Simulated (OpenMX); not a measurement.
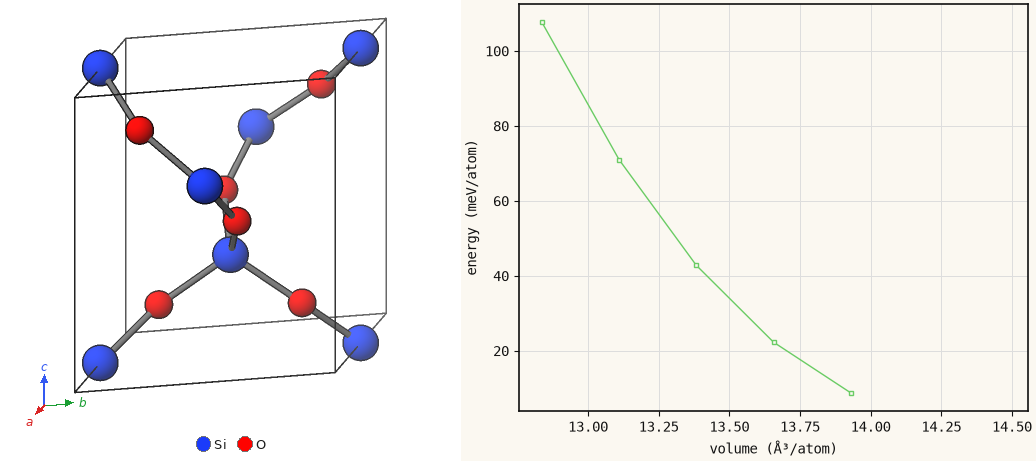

Plotted: energy against volume for SiO₂, space group P6_222 (No. 180). The conventional cell is drawn beside the plot.

The given structure:
```
CELL_PARAMETERS angstrom
5.06109 0.00000 0.00000
-2.53054 4.38303 0.00000
0.00000 0.00000 5.54050
ATOMIC_POSITIONS crystal
Si 0.50000 0.00000 0.00000
Si 0.50000 0.50000 0.33333
Si 0.00000 0.50000 0.66667
O 0.41726 0.20863 0.16667
O 0.79137 0.20863 0.83333
O 0.20863 0.41726 0.50000
O 0.58274 0.79137 0.16667
O 0.20863 0.79137 0.83333
O 0.79137 0.58274 0.50000
```

Computed with OpenMX 3.8.5: DFT in numerical atomic orbitals with pseudopotentials, no spin polarisation; energies at scaled volumes of the given cell, shape and fractions fixed, counted from the fit's minimum, third-order Birch-Murnaghan fit. Level: PBE.

```json
{"setting": "k mesh", "value": "7×7×5"}
{"setting": "occupations", "value": "Fermi–Dirac"}
{"setting": "smearing width", "value": "0.05 eV"}
{"setting": "potentials", "value": "OpenMX 2013 PBE set"}
{"setting": "program settings", "value": "basis quick, basis files Si Si7.0-s2p1d1, basis files O O6.0-s2p2, grid cutoff 5442.28 eV, grid points 54-54-64"}
```

The points at volume 14.20 Å³/atom and 14.48 Å³/atom are left out of the plot. What values does the calculation give there?

```json
{"volume (Å³/atom)": "14.20", "energy (meV/atom)": "2"}
{"volume (Å³/atom)": "14.48", "energy (meV/atom)": "0"}
```

Limits of the calculation: shape and atomic fractions are frozen while scaling, which makes layered, chain and framework solids too stiff.

Timing: 7 of the runs behind this (PBE single point; inputs of 9 atoms) took 1.8 to 2.2 min of wall time each (median 2 min), on one thread of Arm Neoverse V1. Launch command: `openmx SiO2.dat -nt 1 > SiO2.std`. The hosts were shared with other jobs, which can slow a run.
